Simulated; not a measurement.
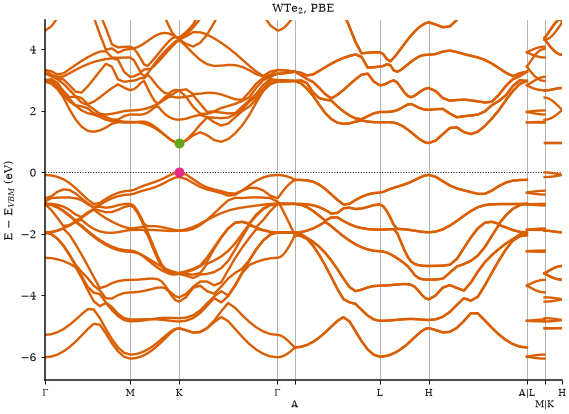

What does this figure show?

Band structure of WTe₂, space group P6_3/mmc, 6 atoms in the cell (a = 3.562 Å, c = 14.847 Å (hexagonal axes)). Method: PBE, built-in PAW, no spin polarisation, no spin-orbit coupling, 9×9×2 k mesh, 420 eV cutoff. Energies are counted from the top of the valence band.

The bands leave a gap. The gap along this path is 0.95 eV and direct: both edges lie at K. At H the top valence band lies only 0.08 eV lower. The top valence level at K is a single band, not degenerate (spin aside). The next level lies only 0.15 eV lower. The top valence band spans 1.0 eV and the lowest conduction band 2.0 eV. The direct gaps are 3.04 eV at Γ, 0.95 eV at K and 2.21 eV at M.

Spin-orbit coupling is left out, which matters for W and Te. LDA, GGA and most meta-GGA functionals understate gaps. The usual form of WTe2 is orthorhombic (Td).

Cost: a run of the PBE band structure behind this (6 atoms in its input) took 30 s (wall time) on one thread of Intel Xeon at 2.3 GHz, with a peak memory of 0.81 GiB. The host was shared, and the program was a development build.
